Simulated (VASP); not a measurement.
Input file:

```
PREC     = Accurate       # precision mode
ENCUT    = 520            # plane-wave cutoff, eV
EDIFF    = 1E-6           # SCF threshold, eV
ISMEAR   = 0              # smearing method
SIGMA    = 0.1            # smearing width, eV
LREAL    = False          # projectors in reciprocal space
LASPH    = True           # aspherical terms in the spheres
NELM     = 100            # most SCF steps
ALGO     = Fast           # electronic algorithm
ISIF     = 2              # what is computed and relaxed
LWAVE    = False          # write WAVECAR
LCHARG   = True           # write CHGCAR
GGA      = PE             # functional
LELF     = True           # ELF
LVHAR    = True         
NBANDS   = 68             # bands
```

Run with:

```sh
cat potpaw_PBE.64/Zr_sv/POTCAR potpaw_PBE.64/Os/POTCAR > POTCAR
mpirun -np 1 vasp_std > vasp.out
```

Below, planes, directions and counts refer to the conventional cell (a = 5.21 Å, b = 5.21 Å, c = 8.59 Å, α = 90.00°, β = 90.00°, γ = 120.00°).

Space group P6₃/mmc; a structure from a database of computed crystals, not necessarily the ambient phase.

The calculation used VASP, Kohn-Sham DFT of a periodic cell, PBE, VASP PAW PBE potentials, recommended.

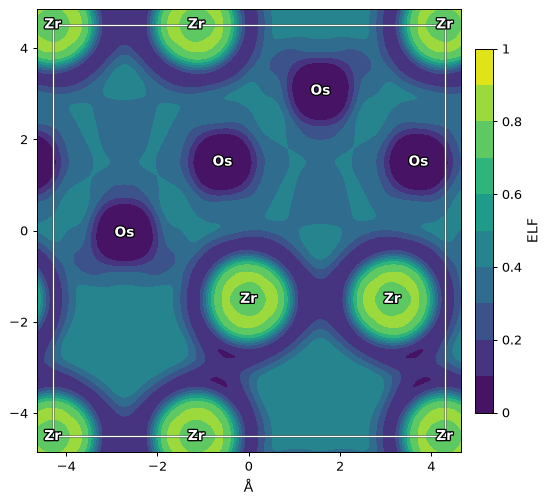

ZrOs2. ELF on the (110) plane of the conventional cell.

Core electrons are frozen (PAW), and the valence fields are smoothed inside the atomic spheres.

> What do the fields say about this system?

- Atoms in the plane: Zr and Os.
- Zr–Os (3.06 Å): the ELF is about 0.35 at the midpoint.
- Zr–Zr (3.15 Å): the ELF is about 0.10 at the midpoint: no shared electron pair shows on this line.
- Os–Os (2.65 Å): the ELF is about 0.45 at the midpoint.
- Zr–Os (3.08 Å): the ELF is about 0.30 at the midpoint (no shared electron pair shows on this line).
- Zr–Zr (3.22 Å): the ELF is about 0.15 at the midpoint: no shared electron pair shows on this line.
- The features right at Zr lie inside the PAW spheres, where the map follows smoothed inner orbitals and isn't to be read closely.

Timing: the PBE single point behind this (12 atoms in its input) needed 7.6 min of wall time on one MPI rank of Intel Xeon Platinum 8259CL (Skylake/Cascade Lake). The host was shared with other jobs.
